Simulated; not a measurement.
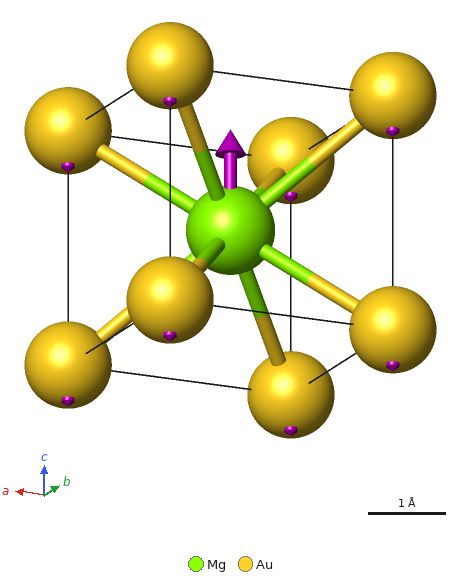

One vibrational mode of solid MgAu at the zone centre. The purple arrows are the displacements of the atoms (eigenvector over the root of the mass), of arbitrary overall length and sign. Style: ball-and-stick. Shown: the cell of the calculation, from a free direction.

Computed with DFT LDA, scalar-relativistic, plane waves, PAW. Set-up: plane-wave cutoff 420 eV; k-point mesh 14 × 14 × 14; occupations fermi dirac; smearing width 0.15 eV; no spin polarisation.

The frequencies depend somewhat on the k-mesh and the smearing.

### Describe the mode and give its frequency.

This is the T₁u mode (triply degenerate; one member of the set is drawn) at 211 cm⁻¹, the only optical level, infrared-active by symmetry. The Mg sublattice moves against the Au sublattice, along c; the kinetic energy is shared as Mg 89 %, Au 11 %. In this calculation the crystal has no gap, so free carriers would screen its infrared response.

Cost: a run of the LDA phonon calculation behind this needed 43 s of wall time on one thread of Arm Neoverse V1, with a peak memory of 0.7 GiB. The host was shared with other jobs. The program was a development build.
